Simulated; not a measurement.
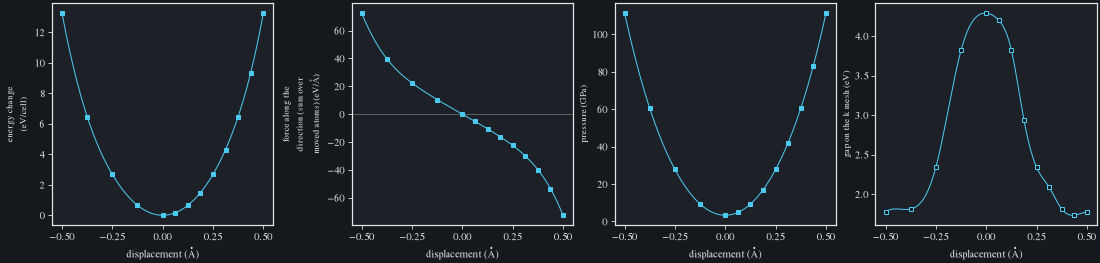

Computed with an electronic-structure code: all atoms of one element of a crystal moved along a line, all else fixed, by plane-wave density functional theory with PAW datasets, free energies less that of the undisturbed cell, pressure positive in compression; scalar-relativistic. Level: PBE, no spin polarisation.

wave cutoff 420 eV; k mesh 12×12×4; occupations Gaussian; smearing width 0.05 eV; k shift (0, 0, 0) (mesh steps); start as given; moved element N; direction (−0.866, −0.5, 0) (Cartesian unit vector).

Starting cell:
```yaml
crystal:
  lattice:
    - [2.50399, 0.00000, 0.00000]
    - [-1.25200, 2.16852, 0.00000]
    - [0.00000, 0.00000, 6.66120]
  atoms:
    - { symbol: B, position: [0.33333, 0.66667, 0.25000] }
    - { symbol: B, position: [0.66667, 0.33333, 0.75000] }
    - { symbol: N, position: [0.33333, 0.66667, 0.75000] }
    - { symbol: N, position: [0.66667, 0.33333, 0.25000] }
```

Energy change, force along the direction (sum over moved atoms), pressure and gap on the k mesh against displacement for BN, space group P6_3/mmc (No. 194).

The points at displacement −0.375, −0.125, 0.25 and 0.5 follow from computed ones by symmetry.

The energy rises on both sides of the starting structure, which is therefore the lowest of these points. The energy change is 13.3 eV/cell at displacement −0.5000 Å and 13.3 eV/cell at 0.5000 Å; the lowest computed point is at displacement 0.0000 Å (0.0 eV/cell), in a single well. The force along the direction (sum over moved atoms) falls from 73 eV/Å at displacement −0.5000 Å to −73 eV/Å at 0.5000 Å, and changes sign near 0.00 Å. The pressure goes from 111 GPa at displacement −0.5000 Å to 111 GPa at 0.5000 Å, not monotonically, with a low of 3 GPa at 0.0000 Å. The gap on the k mesh stays open and runs from 1.778 eV at displacement −0.5000 Å to 1.778 eV at 0.5000 Å, with its largest value, 4.289 eV, at 0.0000 Å, with its least value, 1.734 eV, at 0.4375 Å.

Limits of the calculation: atoms far too close at some points of the scan; reference crystal is not relaxed.

Cost: 9 of the runs behind this (PBE single point; inputs of 4 atoms) took 1.6 to 7.5 s of wall time each (median 4.7 s), on one thread of AMD EPYC 7R43 (Zen 3) or Arm Neoverse V2. Launch command: `dft run input.yaml --threads 1 --pin off --max-ram 2560MiB --backend cpu --events-out ev --progress --plain --runs-dir out`. The hosts were shared, so the times are rough. The program was a development build.
